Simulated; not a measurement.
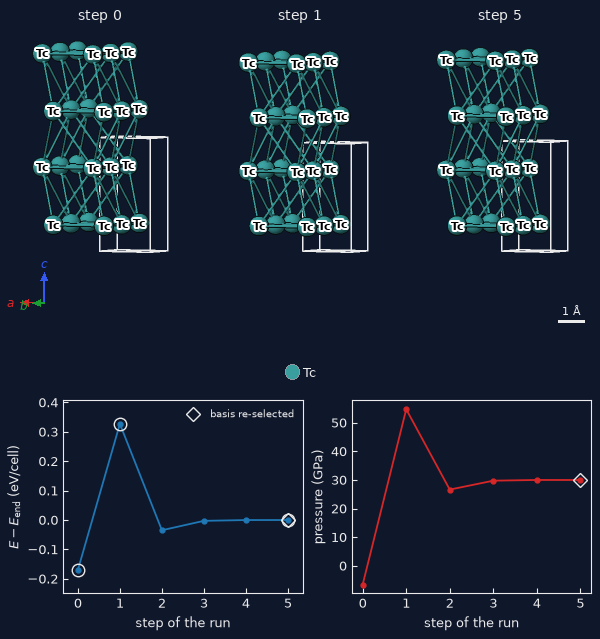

Frames of a relaxation of crystalline Tc (set up in P6_3/mmc), marked on the history of the run. The picture is a ball-and-stick view of the cell of the calculation, repeated 2 × 3 × 2 with one cell outlined, seen from a free direction.

The run lets cell and atoms move.

The calculation used Kohn-Sham DFT of a periodic cell, PBEsol, built-in PAW.

Input file:
```yaml
crystal:
  lattice:
    - [2.74, 0.0, 0.0]
    - [-1.37, 2.3729096064, 0.0]
    - [0.0, 0.0, 4.398]
  atoms:
    - { symbol: Tc, position: [0.6666666667, 0.3333333333, 0.75] }
    - { symbol: Tc, position: [0.3333333333, 0.6666666667, 0.25] }
hamiltonian:
  xc: pbesol
  pseudopotentials: { kind: paw }
kpoints:
  mp_grid: { grid: [11, 11, 6] }
scf:
  occupations: { method: fermi_dirac, width: 0.05 }
output:
  forces: true
  stress: true
  eigenvalues: true
relax:
  f_tol: 0.01
  max_steps: 40
  cell: { stress_tol: 0.05, p_target: 30.0 }
```

Run as
```bash
dft run input.yaml --threads 2 --pin off --max-ram 5632MiB --backend cpu --events-out ev --progress --plain --runs-dir out
```

**What happens along the run?**

Over 4 accepted moves (5 points after the start) the energy rises by 0.170 eV per cell of the calculation. With the target pressure of 30 GPa, the enthalpy E + pV changes by −0.332 eV per cell of the calculation. All forces vanish by symmetry, so only the cell relaxes. Pressure: −6.56 GPa at the start and 29.99 GPa at the end. At 1 point the geometry stayed and the basis and grid were re-selected for the new cell (energy shift of 0.1 meV per cell of the calculation at most each time). The atoms keep their places relative to the cell (all moves are under 0.005 Å). The drawn cell changes as follows: a = b 2.740 → 2.652 Å (−3.2 %), c 4.398 → 4.254 Å (−3.3 %); the volume changes by −9.4 %. Near-neighbour distances that change, for instance: Tc–Tc 2.709 → 2.621 Å, Tc–Tc 2.740 → 2.652 Å. The space group stays P6_3/mmc (No. 194). Cost: 6.7 s on 2 threads of Arm Neoverse V2, with other jobs on the host, peak memory 0.32 GiB. Energy changes below include the shifts from bases selected anew. From step 0 to 1: volume −13.8 %, energy +0.497 eV per cell of the calculation. From step 1 to 5: volume +5.1 %, energy −0.327 eV per cell of the calculation.

```
step  E − E(0), meV/atom  pressure, GPa  volume, Å³/atom                      note
   0                0.00          -6.56           14.297                          
   1              248.55          54.72           12.330                          
   2               67.54          26.64           13.055                          
   3               83.57          29.75           12.964                          
   4               84.90          30.00           12.956                          
   5               84.95          29.99           12.956  same geometry, new basis
```
